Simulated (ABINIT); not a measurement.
Run report: PtS$_{2}$, single-point calculation

- system: PtS$_{2}$ (P-3m1, 3 atoms in the cell)
- method: Kohn-Sham DFT of a periodic cell, PBE, JTH PAW PBE v2.0, no spin polarisation (ABINIT 10.8.3)

The structure derives from an entry of the Crystallography Open Database.

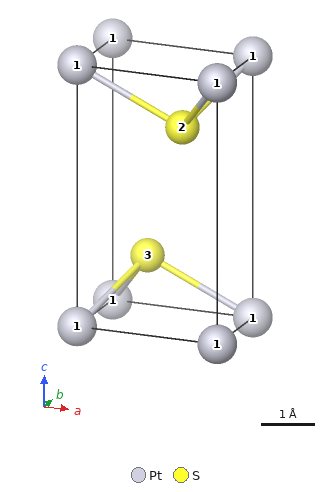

The input geometry (ball-and-stick view of the cell of the calculation, seen slightly off an axis; atoms are numbered from 1 in the order of the input). Near neighbours in the crystal (not all of them lie inside the picture): Pt has 6 S at 2.34 Å; S has 3 Pt at 2.34 Å.

Input:
```
# Pseudopotentials
pp_dirpath "./"
pseudos "Pt.GGA_PBE-JTH.xml, S.GGA_PBE-JTH.xml"

# Structure
structure "poscar:POSCAR"
natom 3

# Plane-wave basis
ecut 20.0
pawecutdg 40.0

# k points
kptopt 1
ngkpt 9 9 5
nshiftk 1
shiftk 0.0 0.0 0.0

# Exchange and correlation
ixc 11

# Bands and occupations
nband 15
occopt 3
tsmear 0.00183747

# SCF cycle
nstep 100
tolvrs 1.0e-9

# Output
iomode 3
prtwf 0
prteig 0
prtebands 0
enunit 2
prtden 1
prtvha 1
prtvclmb 1
prtpot 1
```

File POSCAR:
```
PtS2
1.0
    3.5432000000      0.0000000000      0.0000000000
   -1.7716000000      3.0685012107      0.0000000000
    0.0000000000      0.0000000000      5.0388000000
Pt S
1 2
Direct
    0.0000000000      0.0000000000      0.0000000000  Pt
    0.6666666667      0.3333333333      0.7730000000  S
    0.3333333333      0.6666666667      0.2270000000  S
```

Machine: 1 thread of Arm Neoverse V1, 24 GiB of memory available, shared host.

Launched with:
```bash
abinit run.abi > log 2>&1
```

The program's output:
```
.Version 10.8.3 of ABINIT
 Symmetries : space group P-3 m 1 (#164); Bravais hP (primitive hexag.)
================================================================================
 Values of the parameters that define the memory need of the present run
     intxc =       0    ionmov =       0      iscf =      17    lmnmax =      18
     lnmax =       6     mgfft =      40  mpssoang =       3    mqgrid =    3001
     natom =       3  nloc_mem =       2    nspden =       1   nspinor =       1
    nsppol =       1      nsym =      12    n1xccc =       1    ntypat =       2
    occopt =       3   xclevel =       2
       mpw =        1597          nfft =       36000          nkpt =          50
 PAW method is used; the additional fine FFT grid is defined by:
   mgfftf=        60    nfftf =     96000
================================================================================
================================================================================

--------------------------------------------------------------------------------
------------- Echo of variables that govern the present computation ------------
--------------------------------------------------------------------------------
 -outvars: echo values of preprocessed input variables --------
            acell      1.0000000000E+00  1.0000000000E+00  1.0000000000E+00 Bohr
              amu      1.95080000E+02  3.20660000E+01
             ecut      2.00000000E+01 Hartree
           enunit           2
              ixc          11
         kptrlatt        9    0    0      0    9    0      0    0    5
          kptrlen      4.76097600E+01
            natom           3
            nband          15
            ngfft          30      30      40
          ngfftdg          40      40      60
             nkpt          50
            nstep         100
             nsym          12
           ntypat           2
           occopt           3
        pawecutdg      4.00000000E+01 Hartree
         pawxcdev           0
        prtebands           0
           prteig           0
           prtpot           1
         prtvclmb           1
           prtvha           1
            prtwf           0
            rprim      6.6956776093E+00  0.0000000000E+00  0.0000000000E+00
                      -3.3478388047E+00  5.7986269052E+00  0.0000000000E+00
                       0.0000000000E+00  0.0000000000E+00  9.5219520032E+00
          spgroup         164
           tolvrs      1.00000000E-09
           tsmear      1.83747000E-03 Hartree
            typat      1  2  2
           useylm           1
           xangst      0.0000000000E+00  0.0000000000E+00  0.0000000000E+00
                       1.7716000000E+00  1.0228337369E+00  3.8949924000E+00
                      -6.5562370348E-17  2.0456674738E+00  1.1438076000E+00
            xcart      0.0000000000E+00  0.0000000000E+00  0.0000000000E+00
                       3.3478388047E+00  1.9328756351E+00  7.3604688985E+00
                      -1.2389492412E-16  3.8657512702E+00  2.1614831047E+00
             xred      0.0000000000E+00  0.0000000000E+00  0.0000000000E+00
                       6.6666666667E-01  3.3333333333E-01  7.7300000000E-01
                       3.3333333333E-01  6.6666666667E-01  2.2700000000E-01
            znucl       78.00000   16.00000

================================================================================

 chkinp: Checking input parameters for consistency.

================================================================================
== DATASET  1 ==================================================================

--- !DatasetInfo
iteration_state: {dtset: 1, }
dimensions: {natom: 3, nkpt: 50, mband: 15, nsppol: 1, nspinor: 1, nspden: 1, mpw: 1597, }
cutoff_energies: {ecut:  20.0, pawecutdg:  40.0, }
electrons: {nelect:   2.20000000E+01, charge:   0.00000000E+00, occopt:   3.00000000E+00, tsmear:   1.83747000E-03, }
meta: {optdriver: 0, ionmov: 0, optcell: 0, iscf: 17, paral_kgb: 0, }
...

 Exchange-correlation functional for the present dataset will be:
  GGA: Perdew-Burke-Ernzerhof functional - ixc=11
  J.P.Perdew, K.Burke, M.Ernzerhof, PRL 77, 3865 (1996)

 Real(R)+Recip(G) space primitive vectors, cartesian coordinates (Bohr,Bohr^-1):
 R(1)=  6.6956776  0.0000000  0.0000000  G(1)=  0.1493501  0.0862273  0.0000000
 R(2)= -3.3478388  5.7986269  0.0000000  G(2)=  0.0000000  0.1724546  0.0000000
 R(3)=  0.0000000  0.0000000  9.5219520  G(3)=  0.0000000  0.0000000  0.1050205
 Unit cell volume ucvol=  3.6969680E+02 bohr^3
 Angles (23,13,12)=  9.00000000E+01  9.00000000E+01  1.20000000E+02 degrees

 Coarse grid specifications (used for wave-functions):

 getcut: wavevector=  0.0000  0.0000  0.0000  ngfft=  30  30  40
         ecut(hartree)=     20.000   => boxcut(ratio)=   2.08667

 Fine grid specifications (used for densities):

 getcut: wavevector=  0.0000  0.0000  0.0000  ngfft=  40  40  60
         ecut(hartree)=     40.000   => boxcut(ratio)=   2.09831

--- Pseudopotential description ------------------------------------------------
- pspini: atom type   1  psp file is ./Pt.GGA_PBE-JTH.xml
 Pseudopotential format is: paw10
 basis_size (lnmax)=  6 (lmn_size= 18), orbitals=   0   0   1   1   2   2
 Spheres core radius: rc_sph= 2.51621648
 Shapefunction is SIN type: shapef(r)=[sin(pi*r/rshp)/(pi*r/rshp)]**2
 Radius for shape functions =  2.25451594
 Compensation charge density is not taken into account in XC energy/potential

- pspini: atom type   2  psp file is ./S.GGA_PBE-JTH.xml
 Pseudopotential format is: paw10
 basis_size (lnmax)=  4 (lmn_size=  8), orbitals=   0   0   1   1
 Spheres core radius: rc_sph= 1.90380259
 Shapefunction is SIN type: shapef(r)=[sin(pi*r/rshp)/(pi*r/rshp)]**2
 Radius for shape functions =  1.40128485
 Compensation charge density is not taken into account in XC energy/potential

   8.43971520E+02                                ecore*ucvol(ha*bohr**3)
--------------------------------------------------------------------------------

================================================================================

--- !BeginCycle
iteration_state: {dtset: 1, }
solver: {iscf: 17, nstep: 100, nline: 4, wfoptalg: 10, }
tolerances: {tolvrs: 1.00E-09, }
...

     iter   Etot(hartree)      deltaE(h)  residm     nres2
 ETOT  1  -47.640360855394    -4.764E+01 6.615E-02 2.285E+01
 ETOT  2  -47.810264484885    -1.699E-01 1.757E-02 2.195E+01
 ETOT  3  -47.682002737784     1.283E-01 5.656E-03 1.906E+00
 ETOT  4  -47.699724109073    -1.772E-02 3.268E-03 4.072E-01
 ETOT  5  -47.700381654599    -6.575E-04 1.592E-03 8.428E-02
 ETOT  6  -47.700467991246    -8.634E-05 5.737E-04 4.937E-02
 ETOT  7  -47.700322854261     1.451E-04 8.501E-04 2.175E-02
 ETOT  8  -47.700331642821    -8.789E-06 3.468E-04 6.334E-03
 ETOT  9  -47.700326198006     5.445E-06 7.045E-04 2.795E-03
 ETOT 10  -47.700321433799     4.764E-06 2.507E-04 6.378E-04
 ETOT 11  -47.700322165615    -7.318E-07 4.602E-04 3.377E-05
 ETOT 12  -47.700322302566    -1.370E-07 1.501E-04 1.575E-06
 ETOT 13  -47.700322349177    -4.661E-08 2.509E-04 4.380E-06
 ETOT 14  -47.700322332923     1.625E-08 8.387E-05 3.375E-07
 ETOT 15  -47.700322334779    -1.856E-09 1.252E-04 1.152E-07
 ETOT 16  -47.700322335637    -8.583E-10 4.288E-05 3.412E-07
 ETOT 17  -47.700322335084     5.534E-10 5.951E-05 1.382E-07
 ETOT 18  -47.700322334811     2.725E-10 2.103E-05 3.743E-08
 ETOT 19  -47.700322334768     4.276E-11 2.770E-05 2.059E-10

 At SCF step   19       nres2   =  2.06E-10 < tolvrs=  1.00E-09 =>converged.

 Cartesian components of stress tensor (hartree/bohr^3)
  sigma(1 1)= -4.43603201E-04  sigma(3 2)=  0.00000000E+00
  sigma(2 2)= -4.43603201E-04  sigma(3 1)=  0.00000000E+00
  sigma(3 3)= -3.70465258E-04  sigma(2 1)=  0.00000000E+00

--- !ResultsGS
iteration_state: {dtset: 1, }
comment   : Summary of ground state results
lattice_vectors:
- [  6.6956776,   0.0000000,   0.0000000, ]
- [ -3.3478388,   5.7986269,   0.0000000, ]
- [  0.0000000,   0.0000000,   9.5219520, ]
lattice_lengths: [   6.69568,    6.69568,    9.52195, ]
lattice_angles: [ 90.000,  90.000, 120.000, ] # degrees, (23, 13, 12)
lattice_volume:   3.6969680E+02
convergence: {deltae:  4.276E-11, res2:  2.059E-10, residm:  2.770E-05, diffor: null, }
etotal    :  -4.77003223E+01
entropy   :   0.00000000E+00
fermie    :   2.63807977E-01
cartesian_stress_tensor: # hartree/bohr^3
- [ -4.43603201E-04,   0.00000000E+00,   0.00000000E+00, ]
- [  0.00000000E+00,  -4.43603201E-04,   0.00000000E+00, ]
- [  0.00000000E+00,   0.00000000E+00,  -3.70465258E-04, ]
pressure_GPa:   1.2334E+01
xred      :
- [  0.0000E+00,   0.0000E+00,   0.0000E+00, Pt]
- [  6.6667E-01,   3.3333E-01,   7.7300E-01,  S]
- [  3.3333E-01,   6.6667E-01,   2.2700E-01,  S]
cartesian_forces: # hartree/bohr
- [  1.34048928E-29,   5.41752294E-29,  -0.00000000E+00, ]
- [  3.35122321E-29,  -3.86965924E-30,  -2.65821816E-02, ]
- [ -4.69171249E-29,  -5.03055701E-29,   2.65821816E-02, ]
force_length_stats: {min:   5.58090193E-29, max:   2.65821816E-02, mean:   1.77214544E-02, }
...

 Integrated electronic density in atomic spheres:
 ------------------------------------------------
 Atom  Sphere_radius  Integrated_density
    1        2.51622          8.89337797
    2        1.90380          3.58125594
    3        1.90380          3.58125594

================================================================================

 ----iterations are completed or convergence reached----

 Mean square residual over all n,k,spin=   92.758E-09; max=  27.702E-06
 reduced coordinates (array xred) for    3 atoms
       0.000000000000      0.000000000000      0.000000000000
       0.666666666667      0.333333333333      0.773000000000
       0.333333333333      0.666666666667      0.227000000000
 rms dE/dt=  1.1932E-01; max dE/dt=  2.5311E-01; dE/dt below (all hartree)
    1       0.000000000000      0.000000000000      0.000000000000
    2      -0.000000000000      0.000000000000      0.253114257510
    3       0.000000000000      0.000000000000     -0.253114257510

 cartesian coordinates (angstrom) at end:
    1      0.00000000000000     0.00000000000000     0.00000000000000
    2      1.77160000000000     1.02283373690000     3.89499240000000
    3     -0.00000000000000     2.04566747380000     1.14380760000000

 cartesian forces (hartree/bohr) at end:
    1      0.00000000000000     0.00000000000000    -0.00000000000000
    2      0.00000000000000    -0.00000000000000    -0.02658218161829
    3     -0.00000000000000    -0.00000000000000     0.02658218161829
 frms,max,avg= 1.2530961E-02 2.6582182E-02   0.000E+00  0.000E+00  0.000E+00 h/b

 cartesian forces (eV/Angstrom) at end:
    1      0.00000000000000     0.00000000000000    -0.00000000000000
    2      0.00000000000000    -0.00000000000000    -1.36691073777066
    3     -0.00000000000000    -0.00000000000000     1.36691073777066
 frms,max,avg= 6.4436790E-01 1.3669107E+00   0.000E+00  0.000E+00  0.000E+00 e/A
 length scales=  1.000000000000  1.000000000000  1.000000000000 bohr
              =  0.529177210544  0.529177210544  0.529177210544 angstroms
 Fermi (or HOMO) energy (hartree) =   0.26381   Average Vxc (hartree)=  -0.38343
 Eigenvalues (hartree) for nkpt=  50  k points:
 kpt#   1, nband= 15, wtk=  0.00247, kpt=  0.0000  0.0000  0.0000 (reduced coord)
  -0.32660   -0.20699   -0.01283   -0.01283   -0.00804    0.09924    0.09924    0.18000
   0.20512    0.20512    0.24293    0.33521    0.33521    0.42182    0.45671
      occupation numbers for kpt#   1
   2.00000    2.00000    2.00000    2.00000    2.00000    2.00000    2.00000    2.00000
   2.00000    2.00000    1.99998    0.00000    0.00000    0.00000    0.00000
 prteigrs : prtvol=0 or 1, do not print more k-points.

 Fermi (or HOMO) energy (eV) =   7.17858   Average Vxc (eV)= -10.43359
 Eigenvalues (   eV  ) for nkpt=  50  k points:
 kpt#   1, nband= 15, wtk=  0.00247, kpt=  0.0000  0.0000  0.0000 (reduced coord)
  -8.88711   -5.63245   -0.34924   -0.34924   -0.21881    2.70044    2.70044    4.89813
   5.58152    5.58152    6.61047    9.12143    9.12143   11.47841   12.42759
 prteigrs : prtvol=0 or 1, do not print more k-points.

--- !EnergyTerms
iteration_state     : {dtset: 1, }
comment             : Components of total free energy in Hartree
kinetic             :  1.70203240580168E+01
hartree             :  9.74439978969098E+00
xc                  : -1.03616296100026E+01
Ewald energy        : -4.27700575398143E+01
psp_core            :  2.28287484357687E+00
local_psp           : -3.03970798245157E+01
PAW spherical_terms :  6.78083879138117E+00
internal            : -4.77003294916668E+01
'-kT*entropy'       : -2.25166128611294E-07
total_energy        : -4.77003297168329E+01
total_energy_eV     : -1.29799209598539E+03
...

--- !EnergyTermsDC
iteration_state     : {dtset: 1, }
comment             : '"Double-counting" decomposition of free energy'
band_energy         :  7.15658426681479E-01
Ewald energy        : -4.27700575398143E+01
psp_core            :  2.28287484357687E+00
xc_dc               : -9.05911265572440E+00
PAW spherical_terms :  1.13031481567813E+00
internal            : -4.77003221096022E+01
'-kT*entropy'       : -2.25166128611294E-07
total_energy_dc     : -4.77003223347684E+01
total_energy_dc_eV  : -1.29799189510918E+03
...

--- !EnergyTermsWithPAWCore
iteration_state     : {dtset: 1, }
comment             : 'Components of total free energy, including PAW core contributions'
Total energy        : -1.92121633792790E+04
Total energy DC     : -1.92121633718970E+04
Total energy (eV)   : -5.22789598334453E+05
Total energy DC (eV): -5.22789598133577E+05
...

 Cartesian components of stress tensor (hartree/bohr^3)
  sigma(1 1)= -4.43603201E-04  sigma(3 2)=  0.00000000E+00
  sigma(2 2)= -4.43603201E-04  sigma(3 1)=  0.00000000E+00
  sigma(3 3)= -3.70465258E-04  sigma(2 1)=  0.00000000E+00

-Cartesian components of stress tensor (GPa)         [Pressure=  1.2334E+01 GPa]
- sigma(1 1)= -1.30512568E+01  sigma(3 2)=  0.00000000E+00
- sigma(2 2)= -1.30512568E+01  sigma(3 1)=  0.00000000E+00
- sigma(3 3)= -1.08994642E+01  sigma(2 1)=  0.00000000E+00

== END DATASET(S) ==============================================================
================================================================================

 -outvars: echo values of variables after computation  --------
            acell      1.0000000000E+00  1.0000000000E+00  1.0000000000E+00 Bohr
           etotal     -4.7700322335E+01
            fcart      1.3404892829E-29  5.4175229384E-29 -0.0000000000E+00
                       3.3512232073E-29 -3.8696592417E-30 -2.6582181618E-02
                      -4.6917124902E-29 -5.0305570142E-29  2.6582181618E-02
            rprim      6.6956776093E+00  0.0000000000E+00  0.0000000000E+00
                      -3.3478388047E+00  5.7986269052E+00  0.0000000000E+00
                       0.0000000000E+00  0.0000000000E+00  9.5219520032E+00
           strten     -4.4360320090E-04 -4.4360320094E-04 -3.7046525839E-04
                       0.0000000000E+00  0.0000000000E+00  0.0000000000E+00
           xangst      0.0000000000E+00  0.0000000000E+00  0.0000000000E+00
                       1.7716000000E+00  1.0228337369E+00  3.8949924000E+00
                      -6.5562370348E-17  2.0456674738E+00  1.1438076000E+00
             xred      0.0000000000E+00  0.0000000000E+00  0.0000000000E+00
                       6.6666666667E-01  3.3333333333E-01  7.7300000000E-01
                       3.3333333333E-01  6.6666666667E-01  2.2700000000E-01
 Calculation completed.
```

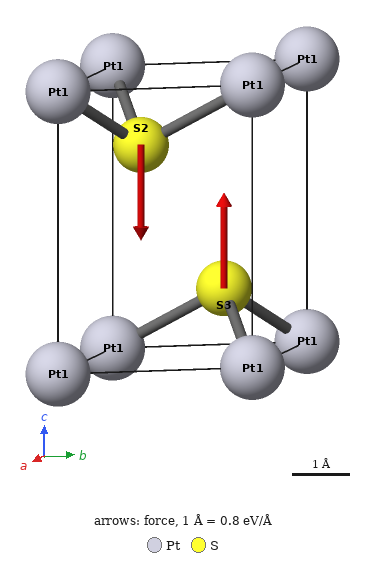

Forces on the atoms as red arrows (ball-and-stick view of the cell of the calculation, seen slightly off an axis; atoms are numbered from 1 in the order of the input). The largest act on S2, S3 (1.37 eV/Å). The geometry is not a stationary point of this energy.

Key numbers:

| quantity | value |
| --- | --- |
| outcome | converged |
| space group (tolerance 0.01 Å) | P-3m1 (164) |
| electrons treated | 22 |
| free energy | −1297.9919 eV |
| Fermi energy | 7.179 eV |
| gap on the k-point mesh | 0.98 eV |
| pressure | 12.33 GPa |
| largest force (length of the vector) | 1.367 eV/Å |
| wall time | 66 s |
| peak memory | 0.16 GiB |

Notes:

Spin–orbit coupling is left out, which matters for Pt. The cell is under a pressure of 12.3 GPa at this level, so it is not at its volume of zero pressure.
